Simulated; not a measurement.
**Al₆P₆H (charge +1): single-point calculation**

System: Al₆P₆H (defect cell, 13 atoms in the cell, total charge +1).
Method: DFT, PBE, plane waves, PAW, PAW set soft_1.

The structure derives from an entry of the Crystallography Open Database. The run did not end well.

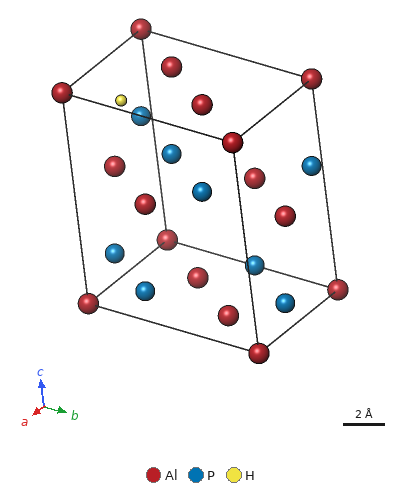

*The structure (ball-and-stick view of the cell of the calculation, seen slightly off an axis).*

Input file
```yaml
crystal:
  lattice:
    - [-10.40581595, -5.20290797, 5.20290797]
    - [-5.20290797, 5.20290797, 10.40581595]
    - [-10.40581595, 5.20290797, -5.20290797]
  atoms:
    - { symbol: Al, position: [0.1666666667, 0.6666666667, 0.5] }
    - { symbol: Al, position: [0.6666666667, 0.6666666667, 0.0] }
    - { symbol: Al, position: [0.5, 0.0, 0.5] }
    - { symbol: Al, position: [0.0, 0.0, 0.0] }
    - { symbol: Al, position: [0.3333333333, 0.3333333333, 0.0] }
    - { symbol: Al, position: [0.8333333333, 0.3333333333, 0.5] }
    - { symbol: P, position: [0.125, 1.0, 0.625] }
    - { symbol: P, position: [0.625, 1.0, 0.125] }
    - { symbol: P, position: [0.4583333333, 0.3333333333, 0.625] }
    - { symbol: P, position: [0.9583333333, 0.3333333333, 0.125] }
    - { symbol: P, position: [0.2916666667, 0.6666666667, 0.125] }
    - { symbol: P, position: [0.7916666667, 0.6666666667, 0.625] }
    - { symbol: H, position: [0.6458573956, 0.166639167, -0.1041563543] }
total_charge: 1
basis:
  ecutwfc: 420
kpoints:
  mp_grid: { grid: [4, 4, 4] }
hamiltonian:
  xc: pbe
  pseudopotentials: { kind: paw, paw: { folder: soft_1 } }
scf:
  occupations: { method: gaussian, width: 0.05 }
  max_iter: 75
output:
  forces: true
  eigenvalues: true
  stress: true
```

Launched with:
```bash
dft run input.yaml --threads 4 --pin off --max-ram 8192MiB --backend cpu --events-out ev --progress --plain --runs-dir out
```

The program's output
```
Engine: dft, aarch64-unknown-linux-gnu
Pseudopotentials: kind: paw
Pseudopotential: Al, paw, valence charge 3, recommended cutoff 420 eV (normal), [file]
Pseudopotential: P, paw, valence charge 5, recommended cutoff 420 eV (normal), [file]
Pseudopotential: H, paw, valence charge 1, recommended cutoff 420 eV (normal), [file]
Functional definition: PBE
  parameter kappa = 0.804
  parameter beta = 0.06672455060314922
  exchange = pbe_x(kappa = kappa, mu = beta*pi^2/3)
  correlation = pbe_c(beta = beta)
Crystal: 13 atoms, lattice volume = 1690.128 Å³
Basis set: ecut = 420 eV, 33065 PW (Γ), exchange–correlation on 180×180×180 points (8 copies of the dense FFT grid, shifted against one another)
Bands: 37, of which v1, the nominal top of the filled ones, is band 24 counted from 1 (23 counted from 0)
Symmetry: 1 space group operations
Space group: P1 (ITA 1), of the structure as read, at distance tolerance 1.2e-4 Å
k-points: 36 of 64 (time reversal used)
Non-local potential: Al, projectors of the file, l = 0: 2, l = 1: 2, l = 2: 1
Non-local potential: P, projectors of the file, l = 0: 2, l = 1: 2, l = 2: 1
Non-local potential: H, projectors of the file, l = 0: 2, l = 1: 1
PAW form: soft (Blöchl's): semilocal exchange-correlation on the pseudo side does not see the compensation charge
PAW one-centre angular grid: Al, 110 points (default); XC on 64 Gauss nodes
PAW one-centre angular grid: P, 110 points (default); XC on 64 Gauss nodes
PAW one-centre angular grid: H, 110 points (default); XC on 64 Gauss nodes
Initial density: superposition of atomic densities (chi_scale 0.1, normalization cell), built separately for each of the 13 bonded fragments (scf.initial_density.interfragment_charge_transfer: auto; true builds it for the cell as a whole; a typed value also counts as a typed key of the start: scf.initial_density.chi_scale says what that changes, if anything)
Initial wavefunctions: pseudopotential atomic-orbital guess
Functional: x = pbe(κ = 0.804, μ = 0.2195149727645171), c = pbe(β = 0.06672455060314922)
SCF iter   1: F=—  HF=-7735.270947 eV  |F-HF|=—  |Δ(HF+E_count)|=         —  Δρ=1.59e-2  dr2=1.96e1  ethr=3.10e-3  ⟨swp⟩=5.0  Hψ=4674  notcnv=0
preconditioner: auto → LDOS  [metal: Δε(μ)=0.002 eV  Ē_g=2.256 eV  σ=0.050 eV  W_gap=0.02  n_scr=88 (ndim 8)  ℏωp=5.4 eV  f_vac=0.303  D(μ)=150.37/eV (n_scr^D=1858)  β→1.0]
SCF iter   2: F=—  HF=-7731.820785 eV  |F-HF|=—  |Δ(HF+E_count)|=    3.45e0  Δρ=1.79e-2  dr2=2.38e1  ethr=3.10e-3  ⟨swp⟩=4.6  Hψ=3247  notcnv=0
SCF iter   3: F=—  HF=-7731.380533 eV  |F-HF|=—  |Δ(HF+E_count)|=   4.40e-1  Δρ=2.71e-2  dr2=5.50e1  ethr=3.10e-3  ⟨swp⟩=3.1  Hψ=2946  notcnv=0  defer=41  recentre
SCF iter   4: F=—  HF=-7731.308937 eV  |F-HF|=—  |Δ(HF+E_count)|=   7.16e-2  Δρ=2.32e-2  dr2=4.66e1  ethr=3.10e-3  ⟨swp⟩=2.2  Hψ=2125  notcnv=0  defer=41
SCF iter   5: F=—  HF=-7729.673674 eV  |F-HF|=—  |Δ(HF+E_count)|=    1.64e0  Δρ=1.27e-2  dr2=1.41e1  ethr=3.10e-3  ⟨swp⟩=3.1  Hψ=2737  notcnv=0
SCF iter   6: F=—  HF=-7728.796665 eV  |F-HF|=—  |Δ(HF+E_count)|=   8.77e-1  Δρ=5.82e-3  dr2=1.78e0  ethr=3.10e-3  ⟨swp⟩=4.1  Hψ=3786  notcnv=0
SCF iter   7: F=—  HF=-7729.161903 eV  |F-HF|=—  |Δ(HF+E_count)|=   3.65e-1  Δρ=3.23e-3  dr2=5.73e-1  ethr=3.10e-3  ⟨swp⟩=2.0  Hψ=2228  notcnv=0  defer=1
SCF iter   8: F=—  HF=-7729.330805 eV  |F-HF|=—  |Δ(HF+E_count)|=   1.69e-1  Δρ=2.94e-3  dr2=4.91e-1  ethr=1.19e-3  ⟨swp⟩=2.5  Hψ=1813  notcnv=0  defer=66
SCF iter   9: F=—  HF=-7729.405468 eV  |F-HF|=—  |Δ(HF+E_count)|=   7.47e-2  Δρ=1.33e-3  dr2=1.46e-1  ethr=1.02e-3  ⟨swp⟩=4.4  Hψ=2134  notcnv=0  defer=72
SCF iter  10: F=—  HF=-7729.414993 eV  |F-HF|=—  |Δ(HF+E_count)|=   9.52e-3  Δρ=9.74e-4  dr2=4.96e-2  ethr=3.03e-4  ⟨swp⟩=4.9  Hψ=2400  notcnv=0  defer=145
SCF iter  11: F=—  HF=-7729.411494 eV  |F-HF|=—  |Δ(HF+E_count)|=   3.50e-3  Δρ=4.09e-4  dr2=1.40e-2  ethr=1.03e-4  ⟨swp⟩=1.1  Hψ=1610  notcnv=0  defer=60
SCF iter  12: F=—  HF=-7729.413088 eV  |F-HF|=—  |Δ(HF+E_count)|=   1.59e-3  Δρ=2.20e-4  dr2=2.28e-3  ethr=2.91e-5  ⟨swp⟩=1.8  Hψ=1450  notcnv=0  defer=58
SCF iter  13: F=—  HF=-7729.415321 eV  |F-HF|=—  |Δ(HF+E_count)|=   2.23e-3  Δρ=3.10e-4  dr2=2.88e-3  ethr=4.75e-6  ⟨swp⟩=2.9  Hψ=2192  notcnv=0  defer=58
```

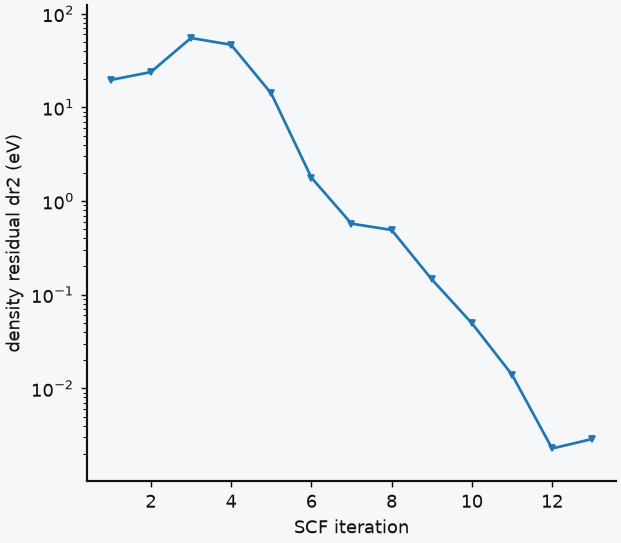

*Convergence of the self-consistent field: density residual dr2 against the SCF iteration.*

The run ended after 13 iterations.

Outcome

- outcome: stopped at the time limit
- hardware: 4 threads of Arm Neoverse N1, 98 GiB of memory available, shared host
- wall time: 91 s (CPU time 6 min)
- peak memory: 2.8 GiB

The input was spoiled on purpose: a lattice typed in bohr (`crystal.lattice`). Numbers in bohr are read as ångström, so the cell is 1.89 times too large and the atoms hardly bond. The run was cut off by its time limit, so the output is incomplete.
